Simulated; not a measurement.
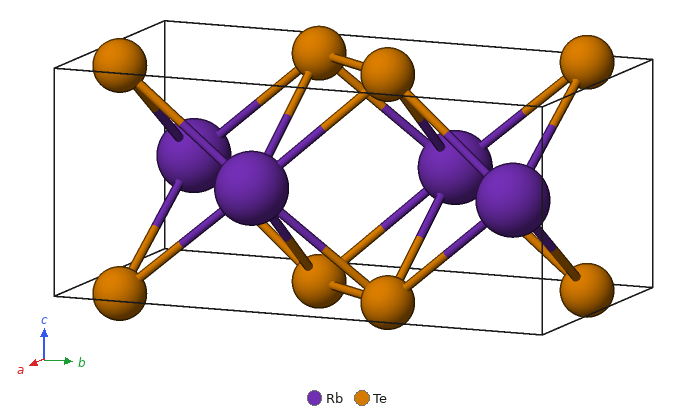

The image is a ball-and-stick drawing of a crystal, viewed slightly off an axis. The conventional unit cell is outlined; an atom on or near a face, edge or corner is repeated at each equivalent position.

RbTe, space group Pbam (No. 55), a = 5.890 Å, b = 11.190 Å, c = 4.889 Å, α = 90.00°, β = 90.00°, γ = 90.00°. Starting structure: a structure listed in the Materials Project. Earlier steps of the study, as a rule a relaxation of our own, may have changed the cell and positions, so they can lie some per cent off the listed ones. A calculation with the program used it as input.

This one geometry was computed with an electronic-structure code (DFT, plane waves, PAW) at five levels of theory: PBE, PBE0, PBE with spin-orbit coupling, r2SCAN and HSE06. It was relaxed beforehand with r2SCAN.

Question: How does the band gap change with the level of theory?

Answer: PBE with spin-orbit coupling: a gap of 0.82 eV, indirect; PBE: a gap of 0.86 eV, indirect; r2SCAN: a gap of 1.16 eV, indirect; HSE06: a gap of 1.62 eV, indirect; PBE0: a gap of 2.29 eV, indirect.

Question: Collect the results in a table.

Answer:
| level | cutoff (eV) | k-mesh of the run's cell | gap (eV) | pressure (GPa) |
| --- | --- | --- | --- | --- |
| PBE | 420 | 4×2×6 | 0.86 | 0.5 |
| PBE0 | 420 | 4×2×4 | 2.29 | 0.0 |
| PBE with spin-orbit coupling | 420 | 4×2×6 | 0.82 | 0.6 |
| r2SCAN | 500 | 4×2×6 | 1.16 | 0.0 |
| HSE06 | 420 | 4×2×4 | 1.62 | 0.0 |

Gaps are taken on the k-mesh, the band path or extra points of each run.

Timing: 5 timed runs behind this (inputs of 8 atoms) took 19 s to 11 min of wall time each (median 93 s), on 4 threads of Arm Neoverse V2. Of these: r2SCAN single point, 19 s; PBE band structure, 19 s; PBE0 single point, 10 min; HSE06 single point, 11 min. The times give a sense of scale, and aren't a controlled comparison. The hosts were shared, and the program was a development build.
